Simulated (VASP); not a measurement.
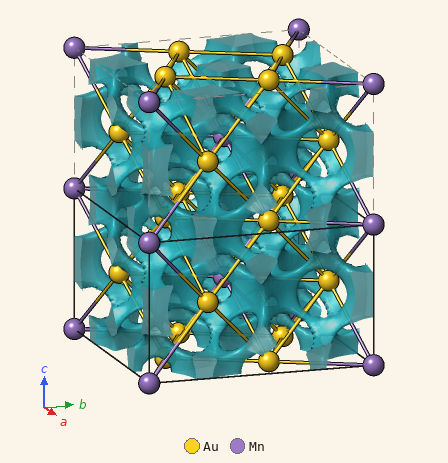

The teal surface encloses the points that the centre of a probe sphere of radius 0.10 Å can occupy in MnAu₄ in space group I4/m, computed on a grid of about 0.14 Å (1×1×2 cells shown, view slightly off an axis; pale faces close the region where the box cuts it).

Hard-sphere model; metallic radii: Au 1.44 Å, Mn 1.27 Å.

The cell is taken from a cell listed in the Materials Project, as set up for an electronic-structure calculation.

```
Au Mn
1.0
     6.53055    0.00000    0.00000
     0.00000    6.53055    0.00000
     0.00000    0.00000    4.00212
Au Mn
8 2
Cartesian
  1.3362 2.6021 0.0000
  0.6631 4.6015 2.0011
  5.8674 1.9290 2.0011
  5.1943 3.9284 0.0000
  4.6015 5.8674 2.0011
  3.9284 1.3362 0.0000
  2.6021 5.1943 0.0000
  1.9290 0.6631 2.0011
  0.0000 0.0000 0.0000
  3.2653 3.2653 2.0011
```

Question: Do these regions connect?

Answer: Where they connect, they form a three-dimensional network.

Question: What share of the cell can the probe's centre reach?

Answer: About 18 % of the volume (30 Å³ of 170.7 Å³).

Question: Give the largest included and the largest free sphere.

Answer: The largest sphere that fits anywhere has a diameter of 1.21 Å; the largest that can travel through the crystal, about 0.5 Å.

Question: How does the connectivity change as the probe shrinks?

Answer: Below a radius of about 0.27 Å the space forms one-dimensional channels along [001]. Below a radius of about 0.25 Å the space forms a three-dimensional network. These are grid estimates, good to about 0.05 Å.

Cost: the PBE single point behind this (5 atoms in its input) needed 6.5 min on one MPI rank of AMD EPYC 9R45 (Zen 5). The command was `mpirun -np 1 vasp_std > vasp.out`. The host was shared, so the time is rough.
